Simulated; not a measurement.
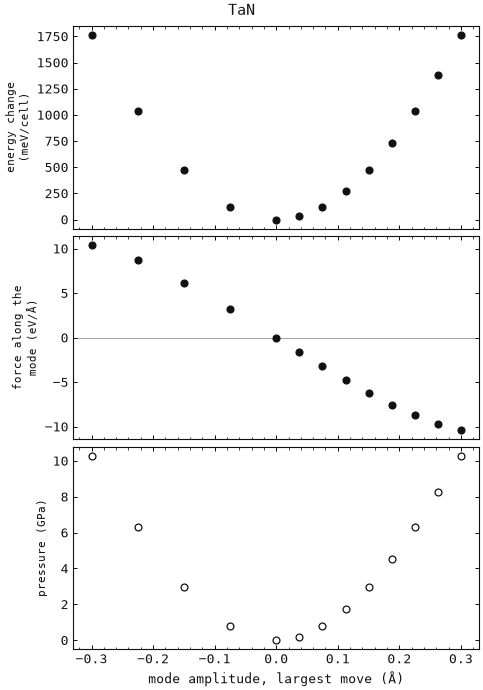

Plotted: energy change, force along the mode and pressure against mode amplitude for TaN, space group P-6m2 (No. 187).

The given structure:
```xyz
4
Lattice="0.0000 0.0000 2.8707 2.9240 0.0000 0.0000 0.0000 5.0645 0.0000" Properties=species:S:1:pos:R:3 pbc="T T T"
Ta    0.0000    1.6882    1.4354
Ta    1.4620    4.2204    1.4354
N     1.4620    2.5322    0.0000
N     0.0000    0.0000    0.0000
```

Displacement pattern for amplitude 1 (x, y, z for each atom, in the order of the cell):
```csv
atom,x,y,z
Ta1,1.00,0.00,0.00
Ta2,-1.00,0.00,0.00
N3,0.43,0.00,0.00
N4,-0.43,0.00,0.00
```

Computed with an electronic-structure code: a normal mode of the cell frozen into a crystal at growing amplitude, by plane-wave density functional theory with PAW datasets, free energies less that of the undisturbed cell, pressure positive in compression; scalar-relativistic. Level: PBEsol, no spin polarisation.

wave cutoff 420 eV; k mesh 20×20×12; occupations Gaussian; smearing width 0.15 eV; k shift (0, 0, 0) (mesh steps); start relaxed.

The points at mode amplitude −0.225, −0.075, 0.15 and 0.3 follow from computed ones by symmetry.

Question: Does the undistorted structure sit at the bottom of the curve?

Answer: Yes: the energy rises on both sides of the starting structure, which is therefore a minimum along this path.

Question: Read off the course of the force along the mode.

Answer: It falls from 10.4 eV/Å at mode amplitude −0.3000 Å to −10.4 eV/Å at 0.3000 Å, and changes sign near 0.000 Å.

The computed values:

```csv
"mode amplitude, largest move (Å)",energy change (meV/cell),force along the mode (eV/Å),pressure (GPa)
-0.3000,1761.9,10.4,10.3
-0.2250,1036.8,8.7,6.3
-0.1500,474.2,6.2,3.0
-0.0750,120.6,3.2,0.8
0.0000,0.0,0.0,0.0
0.0375,30.3,-1.6,0.2
0.0750,120.6,-3.2,0.8
0.1125,269.4,-4.7,1.7
0.1500,474.2,-6.2,3.0
0.1875,731.6,-7.5,4.5
0.2250,1036.8,-8.7,6.3
0.2625,1383.5,-9.7,8.3
0.3000,1761.9,-10.4,10.3
```

Run times: 9 of the runs behind this (PBEsol single point; inputs of 4 atoms) took 20 to 28 s of wall time each (median 21 s), on 2 threads of AMD EPYC 7R43 (Zen 3). Launch command: `dft run input.yaml --threads 2 --pin off --max-ram 5120MiB --backend cpu --events-out ev --progress --plain --runs-dir out`. The hosts were shared, and the program was a development build.
